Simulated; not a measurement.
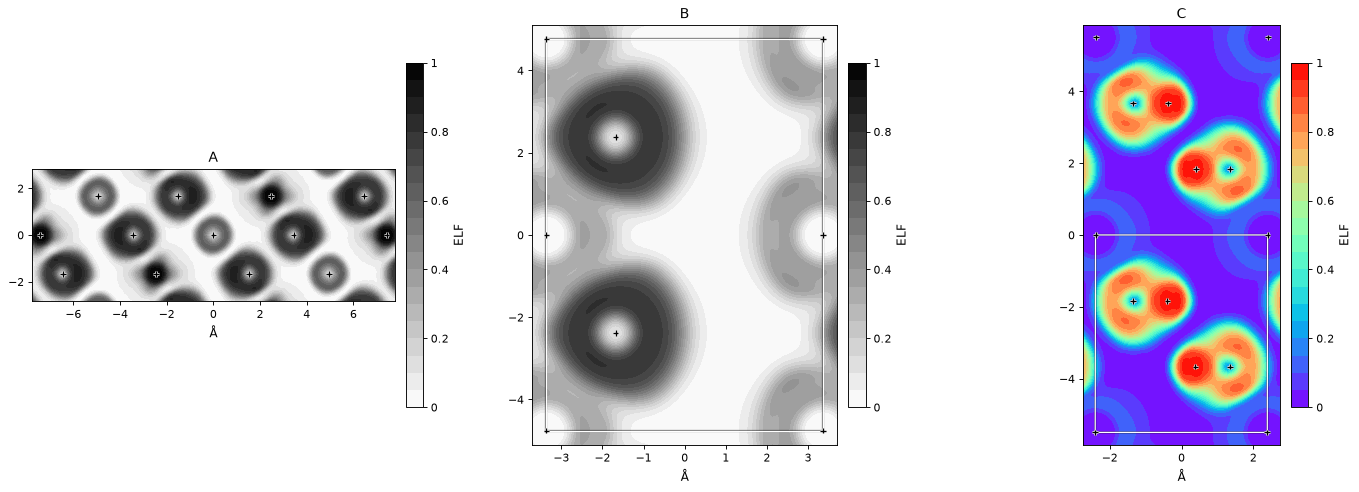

The electron localisation function of 3 systems, each on a plane through atoms (crosses mark nuclei in the plane).

All numbers below come from an electronic-structure code, DFT, r2SCAN, plane waves, PAW.

System 1: ZnH2O2, the (110) plane of the standardised cell. Space group C2/m; a cell that goes back to a database of computed crystals (as listed there, or changed since), not necessarily the ambient phase; started from the database structure prototype, which need not be the ambient phase; changed on purpose from its base cell (uniaxial z strain +5.9%).

```cif
data_structure
_symmetry_space_group_name_H-M 'P 1'
_symmetry_Int_Tables_number 1
_cell_length_a 3.1744
_cell_length_b 3.1744
_cell_length_c 4.7917
_cell_angle_alpha 90.083
_cell_angle_beta 89.917
_cell_angle_gamma 119.999
_cell_volume 41.82
loop_
_atom_site_label
_atom_site_type_symbol
_atom_site_fract_x
_atom_site_fract_y
_atom_site_fract_z
_atom_site_occupancy
Zn1 Zn 0.00000 0.00000 0.00000 1
H1 H 0.66646 0.33354 0.41859 1
H2 H 0.33354 0.66646 0.58141 1
O1 O 0.66652 0.33348 0.21737 1
O2 O 0.33348 0.66652 0.78263 1
```

System 2: NaCoO2, the (110) plane of the conventional cell. Space group R-3m; a cell that goes back to a database of computed crystals (as listed there, or changed since), not necessarily the ambient phase; started from the database structure prototype, which need not be the ambient phase; changed on purpose from its base cell (uniaxial z strain -4.2%); computed pressure about 6 GPa in this cell; computed without spin polarisation.

```xyz
12
Lattice="2.8815 0.0000 0.0000 -1.4408 2.4955 0.0000 0.0000 0.0000 14.8334" Properties=species:S:1:pos:R:3 pbc="T T T"
Na    0.0000    0.0000    0.0000
Na    1.4408    0.8318    4.9444
Na    0.0000    1.6636    9.8890
Co    0.0000    1.6636    2.4723
Co    0.0000    0.0000    7.4167
Co    1.4408    0.8318   12.3612
O     0.0000    0.0000    3.4339
O     1.4408    0.8318    8.3784
O     0.0000    1.6636   13.3228
O     1.4408    0.8318    1.5106
O     0.0000    1.6636    6.4551
O     0.0000    0.0000   11.3995
```

System 3: SnSe, the (101) plane of the conventional cell. Space group F-43m; started from the zincblende prototype, which need not be the ambient phase.

Question: Which map belongs to which system?

Answer: Panel A is system 2, NaCoO2: the plane holds Na, Co and O. Co–O (1.92 Å): the ELF peaks at about 0.85 in the valence shell of O, 0.7 Å from its nucleus, and is about 0.25 at the midpoint; no shared electron pair shows on this line. Panel B is system 3, SnSe: the plane holds Sn and Se. Sn–Se (2.91 Å): the ELF is about 0.45 at the midpoint and 0.30 at its lowest between the atoms. Panel C is system 1, ZnH2O2: the plane holds Zn, H and O. O–H (0.96 Å): the ELF climbs to about 1 towards the hydrogen, as it does in any bond to H; an ordinary covalent bond to hydrogen.

Wall times: r2SCAN single point (2 runs, 4 to 5 atoms), 5.3 to 9 s each on 4 threads; r2SCAN relaxation (2 atoms), 14 s on 2 threads. They ran on Arm Neoverse V1. Launch command of the longest: `dft run input.yaml --threads 2 --pin off --max-ram 2211MiB --backend cpu --events-out ev --progress --plain --runs-dir out`. The times give a sense of scale, and aren't a controlled comparison. The hosts were shared, and the program was a development build.
